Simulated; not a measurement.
Read the following structure.

```cif
data_structure
_symmetry_space_group_name_H-M 'P 1'
_symmetry_Int_Tables_number 1
_cell_length_a 3.7751
_cell_length_b 3.7751
_cell_length_c 23.7596
_cell_angle_alpha 90.000
_cell_angle_beta 90.000
_cell_angle_gamma 120.000
_cell_volume 293.24
loop_
_atom_site_label
_atom_site_type_symbol
_atom_site_fract_x
_atom_site_fract_y
_atom_site_fract_z
_atom_site_occupancy
Ga1 Ga 0.00000 0.00000 0.05161 1
Ga2 Ga 0.66667 0.33333 0.28210 1
Se1 Se 0.66667 0.33333 0.10095 1
Se2 Se 0.33333 0.66667 0.23267 1
Ga3 Ga 0.66667 0.33333 0.38494 1
Ga4 Ga 0.33333 0.66667 0.61544 1
Se3 Se 0.33333 0.66667 0.43429 1
Se4 Se 0.00000 0.00000 0.56600 1
Ga5 Ga 0.33333 0.66667 0.71827 1
Ga6 Ga 0.00000 0.00000 0.94877 1
Se5 Se 0.00000 0.00000 0.76762 1
Se6 Se 0.66667 0.33333 0.89934 1
```

Question: Interpret the file: composition, symmetry and coordination.

Answer: Chemical formula GaSe. The space group is R3m (No. 160); the lattice is rhombohedral (trigonal R). It has 12 atoms to the cell (6 Ga, 6 Se). About every Ga there are three Se and one Ga in a distorted tetrahedral arrangement (2.48 Å to Se, 2.44 Å to Ga). Se bonds to three Ga in a trigonal pyramidal arrangement at 2.47 Å. The bonds build GaSe layers parallel to (001).

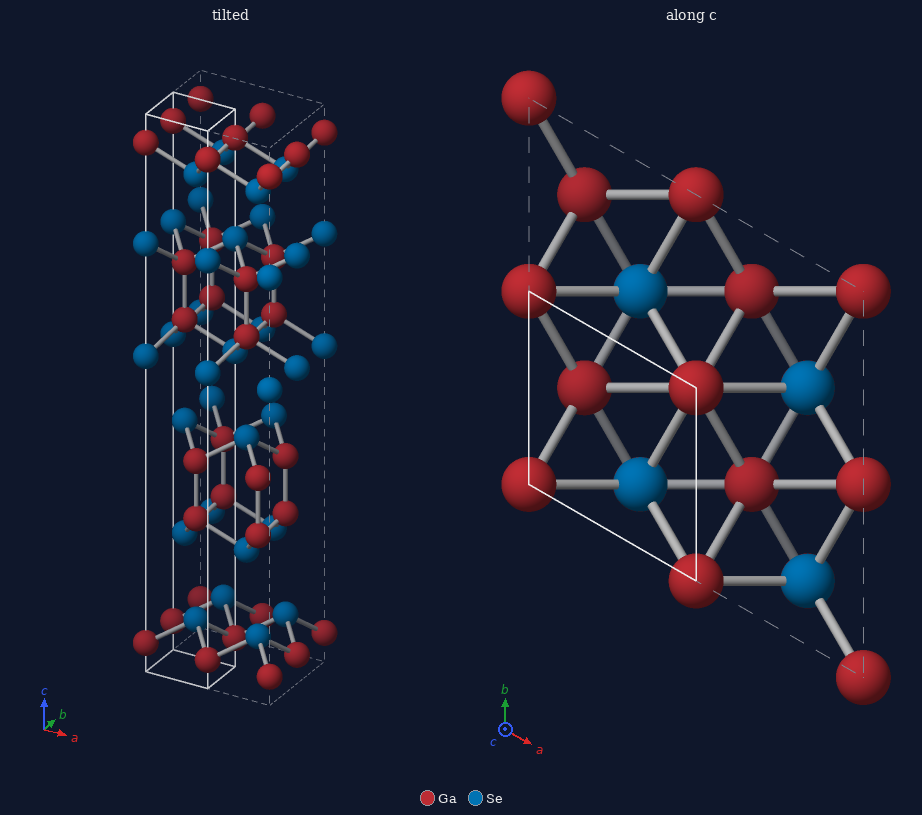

We look at a ball-and-stick model of the crystal slightly off an axis and along the c axis. Solid lines give the conventional unit cell, repeated here 2×2×1 times.

Starting structure: a structure listed in the Materials Project. A relaxation with the program, DFT PBE+D3(BJ), scalar-relativistic, plane waves, PAW gave the geometry drawn.

Cost: the PBE+D3(BJ) cell relaxation behind this (4 atoms in its input) took 14 s (wall time) on 2 threads of Arm Neoverse V1, with a peak memory of 0.41 GiB. Command: `dft run input.yaml --threads 2 --pin off --max-ram 5120MiB --backend cpu --events-out ev --progress --plain --runs-dir out`. The host was shared, and the program was a development build.
